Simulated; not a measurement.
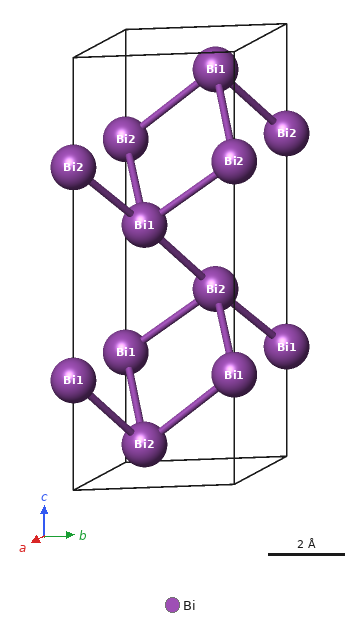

Figure 1. The input geometry of run A (ball-and-stick view of the cell 3 times as large as that of the calculation, set on its symmetry axes, seen slightly off an axis; atoms are numbered from 1 in the order of the input). Near neighbours in the crystal (not all of them lie inside the picture): Bi has 6 Bi at 3.12 to 3.22 Å.

## Two runs on Bi

System: Bi (2 atoms in the cell).
Method of run A: DFT PBE, scalar-relativistic, plane waves, PAW, no spin polarisation.

The structure was made by swapping elements on the sites of another compound; it need not be a known phase. Text and figures count atoms from 1; the logs count them from 0 in places.

**Input file, run A**
```yaml
crystal:
  lattice:
    - [2.170745897, 1.253280728, 3.8790068372]
    - [-2.170745897, 1.253280728, 3.8790068372]
    - [0.0, -2.5065614559, 3.8790068372]
  atoms:
    - { symbol: Bi, position: [0.2537070403, 0.2537070403, 0.2537070403] }
    - { symbol: Bi, position: [0.7462929597, 0.7462929597, 0.7462929597] }
basis:
  ecutwfc: 420
kpoints:
  mp_grid: { grid: [6, 6, 6] }
hamiltonian:
  xc: pbe
scf:
  occupations: { method: gaussian, width: 0.1 }
output:
  forces: true
  stress: true
  eigenvalues: true
```

Launched with:
```bash
dft run input.yaml --threads 1 --pin off --max-ram 1331MiB --backend cpu --events-out ev --progress --plain --runs-dir out
```

Hardware: 1 thread of an x86-64 CPU, shared host.

**Output, shortened to warnings, some set-up lines, iterations and results (run A)**
```
Basis set: ecut = 420 eV, 1237 PW (Γ), exchange–correlation on 64×64×64 points (8 copies of the dense FFT grid, shifted against one another)
Symmetry: 12 space group operations
k-points: 32 of 216
Initial density: superposition of atomic densities (neutral atoms: chi_scale 0, normalization atom), corrected by the library's trained network
[...]
SCF iter   1: F=—  HF=-24792.872972 eV  |F-HF|=—  |Δ(HF+E_count)|=         —  Δρ=1.03e-3  dr2=6.20e-4  ethr=1.77e-3  ⟨swp⟩=6.0  Hψ=2834  notcnv=0
SCF iter   2: F=—  HF=-24792.872092 eV  |F-HF|=—  |Δ(HF+E_count)|=   8.80e-4  Δρ=7.52e-4  dr2=3.50e-4  ethr=2.07e-6  ⟨swp⟩=2.5  Hψ=1381  notcnv=0
SCF iter   3: F=—  HF=-24792.872147 eV  |F-HF|=—  |Δ(HF+E_count)|=   5.52e-5  Δρ=3.19e-4  dr2=6.11e-5  ethr=1.17e-6  ⟨swp⟩=2.0  Hψ=1090  notcnv=0
SCF iter   4: F=—  HF=-24792.872118 eV  |F-HF|=—  |Δ(HF+E_count)|=   2.87e-5  Δρ=2.16e-4  dr2=2.07e-5  ethr=2.04e-7  ⟨swp⟩=2.0  Hψ=770  notcnv=0
SCF iter   5: F=—  HF=-24792.872110 eV  |F-HF|=—  |Δ(HF+E_count)|=   8.33e-6  Δρ=3.00e-5  dr2=4.89e-7  ethr=6.91e-8  ⟨swp⟩=2.0  Hψ=1090  notcnv=0
SCF iter   6: F=-24792.872110 eV  HF=-24792.872110 eV  |F-HF|=4.82e-8  |Δ(HF+E_count)|=   4.04e-8  Δρ=1.18e-5  dr2=6.49e-8  ethr=3.33e-10  ⟨swp⟩=6.4  Hψ=3133  notcnv=0
SCF 1 converged in 6 iterations: F = -24792.872110 eV  dr2 = 6.49e-8
SCF converged after 6 iterations
Free energy (F): -24792.872110 eV
Harris-Foulkes:  -24792.872110 eV  (|F-HF|=4.82e-8)
Internal energy: -24792.865781 eV  (E = F + TS)
E sigma→0 (E₀):  -24792.868945 eV
Entropy (-TS):   -0.006329 eV (-3.165 meV/atom)
Fermi energy:    11.389454 eV
--- Per-component energies (eV) ---
  E_band       = -173.402650
  E_kinetic    = 607.239510
  E_local      = -2927.468052  (includes V_loc(G=0)·N_el)
  E_nonlocal   = 1119.232399
  E_hartree    = 944.724513
  E_xc         = -303.580828
  E_vxc        = -289.938644  (∫ρ·V_xc dr)
  E_paw        = -21326.350284  (= ΣΔE_a)
  E_vpaw       = -571.928596  (= ΣTr[D̂ρ^β])
  E_aug_tail   = -0.000873  (compensation charges beyond the density's cutoff)
  E_ewald      = -2906.662165
  E_smearing   = -0.006329  (= −TS)
  E_closure    = 0.000000  (closes the sum)
  Σ components = -24792.872110   (vs F -24792.872110, Δ=0.00e0)
--- Forces (eV/Å), atoms counted from 1 ---
  atom   1  Bi    -0.00000000     0.00000000     0.24147087
  atom   2  Bi     0.00000000    -0.00000000    -0.24147087
  max |Σ_I F_I| component: 5.55e-17 eV/Å
--- Stress (GPa, compression-positive) ---
        6.632901       0.000000       0.000000
        0.000000       6.632901      -0.000000
        0.000000      -0.000000       5.545308
  P = ⅓ Tr σ = 6.2704 GPa (62.704 kbar)
```

The input of run B differs as follows (lines with − go, lines with + come):
```diff
-  mp_grid: { grid: [6, 6, 6] }
+  mp_grid: { grid: [12, 12, 12] }
```

What does this change do to the results?

The free energy of run B is 8.9 meV per atom lower, which measures how much it depends on this numerical setting. The largest force goes from 0.241 to 0.106 eV/Å. The number of SCF iterations is the same. The irreducible k-points go from 32 to 189.

**Output, shortened to warnings, some set-up lines, iterations and results (run B)**
```
Basis set: ecut = 420 eV, 1237 PW (Γ), exchange–correlation on 64×64×64 points (8 copies of the dense FFT grid, shifted against one another)
Symmetry: 12 space group operations
k-points: 189 of 1728
Initial density: superposition of atomic densities (neutral atoms: chi_scale 0, normalization atom), corrected by the library's trained network
[...]
SCF iter   1: F=—  HF=-24792.890606 eV  |F-HF|=—  |Δ(HF+E_count)|=         —  Δρ=8.97e-4  dr2=3.38e-4  ethr=1.77e-3  ⟨swp⟩=5.8  Hψ=16502  notcnv=0
SCF iter   2: F=—  HF=-24792.889821 eV  |F-HF|=—  |Δ(HF+E_count)|=   7.85e-4  Δρ=6.31e-4  dr2=1.71e-4  ethr=1.13e-6  ⟨swp⟩=2.7  Hψ=8452  notcnv=0
SCF iter   3: F=—  HF=-24792.889874 eV  |F-HF|=—  |Δ(HF+E_count)|=   5.32e-5  Δρ=2.05e-4  dr2=2.22e-5  ethr=5.69e-7  ⟨swp⟩=2.0  Hψ=6429  notcnv=0
SCF iter   4: F=—  HF=-24792.889884 eV  |F-HF|=—  |Δ(HF+E_count)|=   9.92e-6  Δρ=1.09e-4  dr2=6.43e-6  ethr=7.40e-8  ⟨swp⟩=2.0  Hψ=4032  notcnv=0
SCF iter   5: F=—  HF=-24792.889883 eV  |F-HF|=—  |Δ(HF+E_count)|=   1.21e-6  Δρ=1.38e-5  dr2=2.12e-7  ethr=2.14e-8  ⟨swp⟩=2.0  Hψ=6431  notcnv=0
SCF iter   6: F=-24792.889883 eV  HF=-24792.889883 eV  |F-HF|=1.88e-8  |Δ(HF+E_count)|=   8.22e-8  Δρ=8.65e-6  dr2=4.24e-8  ethr=3.33e-10  ⟨swp⟩=6.3  Hψ=17311  notcnv=0
SCF 1 converged in 6 iterations: F = -24792.889883 eV  dr2 = 4.24e-8
SCF converged after 6 iterations
Free energy (F): -24792.889883 eV
Harris-Foulkes:  -24792.889883 eV  (|F-HF|=1.88e-8)
Internal energy: -24792.884587 eV  (E = F + TS)
E sigma→0 (E₀):  -24792.887235 eV
Entropy (-TS):   -0.005296 eV (-2.648 meV/atom)
Fermi energy:    11.343710 eV
--- Per-component energies (eV) ---
  E_band       = -173.549205
  E_kinetic    = 607.174491
  E_local      = -2927.319566  (includes V_loc(G=0)·N_el)
  E_nonlocal   = 1119.243140
  E_hartree    = 944.600995
  E_xc         = -303.564587
  E_vxc        = -289.917618  (∫ρ·V_xc dr)
  E_paw        = -21326.356021  (= ΣΔE_a)
  E_vpaw       = -571.941102  (= ΣTr[D̂ρ^β])
  E_aug_tail   = -0.000873  (compensation charges beyond the density's cutoff)
  E_ewald      = -2906.662165
  E_smearing   = -0.005296  (= −TS)
  E_closure    = 0.000000  (closes the sum)
  Σ components = -24792.889883   (vs F -24792.889883, Δ=0.00e0)
--- Forces (eV/Å), atoms counted from 1 ---
  atom   1  Bi    -0.00000000     0.00000000     0.10627392
  atom   2  Bi     0.00000000    -0.00000000    -0.10627392
  max |Σ_I F_I| component: 4.16e-17 eV/Å
--- Stress (GPa, compression-positive) ---
        6.461155       0.000000       0.000000
        0.000000       6.461155      -0.000000
        0.000000      -0.000000       5.526739
  P = ⅓ Tr σ = 6.1497 GPa (61.497 kbar)
```

**The two runs side by side**

```csv
quantity,run A,run B
outcome,converged,converged
free energy per atom (eV),−12396.4361,−12396.4449
"energy per atom, smearing taken to zero (eV)",−12396.4345,−12396.4436
gap on the mesh (eV),0.00,0.00
pressure (GPa),6.27,6.15
largest force (eV/Å),0.241,0.106
SCF iterations,6,6
irreducible k-points,32,189
plane waves at Γ,1237,1237
wall time (shared host),1 s,4.7 s
```

For both runs: Spin–orbit coupling is left out, which matters for Bi. For run A: The cell is under a pressure of 6.3 GPa at this level, so it is not at its equilibrium volume. For run B: The cell is under a pressure of 6.1 GPa at this level, so it is not at its equilibrium volume.
